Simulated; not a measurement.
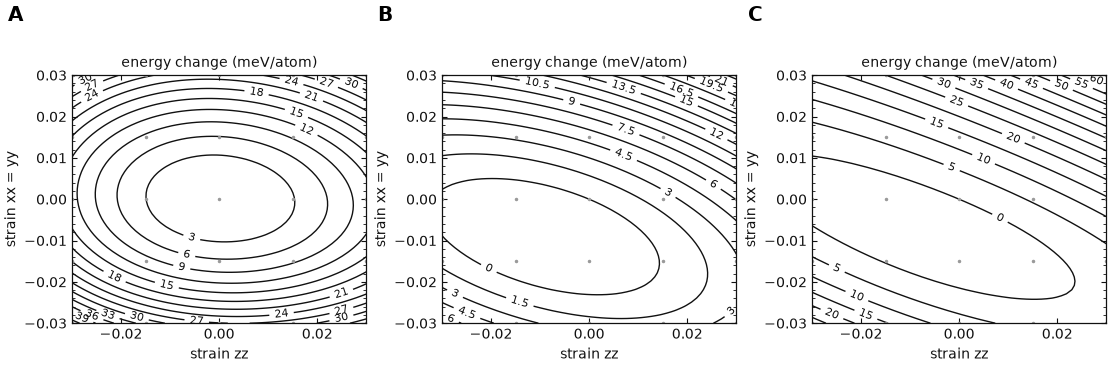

Each panel shows the map of the energy change over strain zz and strain xx = yy for one of these solids: Ag, Fm-3m (No. 225), 17.1 Å³/atom; Ge, P6_3/mmc (No. 194), 22.8 Å³/atom; Na₂Te, Fm-3m (No. 225), 32.6 Å³/atom.

Calculation: biaxial strain in the xy plane and strain along z of a crystal, fractional coordinates fixed, by plane-wave density functional theory with PAW datasets, free energies less that of the undisturbed cell, pressure positive in compression. Level: PBEsol, no spin polarisation.

Q: Which panel belongs to which solid?

A: A is Ge (energy change from 0.00 meV/atom to 43.57 meV/atom); B is Na₂Te (energy change from −1.16 meV/atom to 23.26 meV/atom); C is Ag (energy change from −2.68 meV/atom to 64.70 meV/atom).

For Ag, limits of the calculation: reference crystal is not relaxed.

For Na₂Te, limits of the calculation: reference crystal is not relaxed.

Cost: 75 of the runs behind this (PBEsol single point) needed 1.8 to 8.7 s of wall time each (median 4.6 s), on 1 to 2 threads of various AMD EPYC, Arm Neoverse and Intel Xeon processors. The hosts were shared, so the times are rough. The program was a development build.
